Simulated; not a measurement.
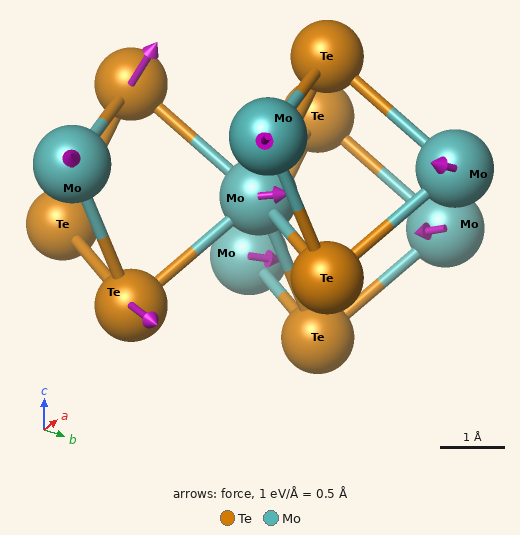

Starting geometry of a defect cell of composition Te29Mo13 with the computed forces as purple arrows. The picture is a ball-and-stick view of the atoms within 4.2 Å of the atom that moves most (axes of the cell of the calculation (origin shifted)), seen from a free direction.

Case: Te on a Mo site (d), charge +0, atoms relaxed at the host's cell.

Theory: DFT PBE+D3(BJ), scalar-relativistic, plane waves, PAW. (plane-wave cutoff 420 eV; k-point mesh 2 × 2 × 2; occupations gaussian; smearing width 0.01 eV; no spin polarisation; atoms relaxed in a fixed cell; force threshold 0.025 eV/Å; at most 45 steps)

> Is this structure relaxed? If not, where do the atoms go?

It isn't relaxed: the largest force vector, on Te atoms, is 1.86 eV/Å. The final displacements follow the starting forces only in part (cosine between the two patterns 0.81). The largest moves, 0.23 Å, are those of Mo atoms. By element the largest moves are Mo 0.23 Å, Te 0.22 Å. The lattice vectors keep their values. Some distances before and after: Te–Te 2.716 → 2.889 Å, Mo–Te 2.716 → 2.806 Å, Mo–Te 2.716 → 2.694 Å, Mo–Te 2.716 → 2.726 Å. Among the angles between lasting bonds that change: Te–Mo–Te 136.4° → 147.3°, Mo–Te–Mo 80.1° → 71.0°, Te–Mo–Te 84.0° → 92.4°. Over 8 accepted moves (11 points after the start) the energy falls by 1.605 eV per cell of the calculation. Largest force component: 1.5 eV/Å at the start, 0.0047 eV/Å at the end. The line search rejected the trial steps at points 5, 7 of the run, counted from 0. 1 step only repeated the SCF at the same geometry.

The PBE+D3(BJ) relaxation behind this (42 atoms in its input) took 2.1 min on 4 threads of AMD EPYC 9R45 (Zen 5), with a peak memory of 6.4 GiB. Command: `dft run input.yaml --threads 4 --pin off --max-ram 10240MiB --backend cpu --events-out ev --progress --plain --runs-dir out`. The machine was shared, and the program was a development build.
